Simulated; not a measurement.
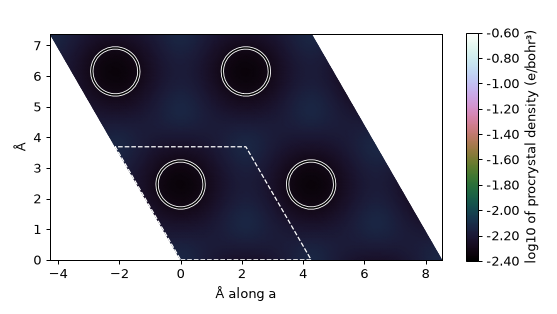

Procrystal electron density of Sr (P6_3/mmc), computed on the section z = 0.625 (parallel to a and b; the dashed line is one cell). It is the sum of the densities of spherically averaged neutral Hartree-Fock atoms, not a self-consistent density. The black line is the 0.005 e/bohr³ contour that bounds the voids. From Rb on the atoms have core potentials, so only their outer electrons count. The usual level for crystal voids is 0.002 e/bohr³; this crystal has almost no region below it, so a higher level is used, which marks the interstitial space of lowest density.

The cell is taken from the geometry relaxed with DFT PBE, scalar-relativistic, plane waves, PAW.

```
CELL_PARAMETERS angstrom
4.26272 0.00000 0.00000
-2.13136 3.69162 0.00000
0.00000 0.00000 13.97665
ATOMIC_POSITIONS crystal
Sr 0.00000 0.00000 0.00000
Sr 0.33333 0.66667 0.25000
Sr 0.00000 0.00000 0.50000
Sr 0.66667 0.33333 0.75000
```

What share of the cell is void by this measure?

Answer. The voids take about 3.3 % of the cell (7.4 Å³ of 219.9 Å³) and are bounded by about 29 Å² of surface per cell.

What shape does the empty space take in three dimensions?

Answer. They are isolated pockets that do not connect across cells.

How low does the density fall, and where?

Answer. To about 0.0044 e/bohr³ near 0.33, 0.67, 0.62 (fractional), 3.0 Å from the nearest nucleus.

At what density do the voids first join through the crystal?

Answer. At about 0.0059 e/bohr³, as a three-dimensional network.

Run time: a run of the PBE cell relaxation behind this (4 atoms in its input) took 66 s on one thread of AMD EPYC 7R43 (Zen 3), with a peak memory of 0.61 GiB. The command was `dft run input.yaml --threads 1 --pin off --max-ram 2560MiB --backend cpu --events-out ev --progress --plain --runs-dir out`. The host was shared, and the program was a development build.
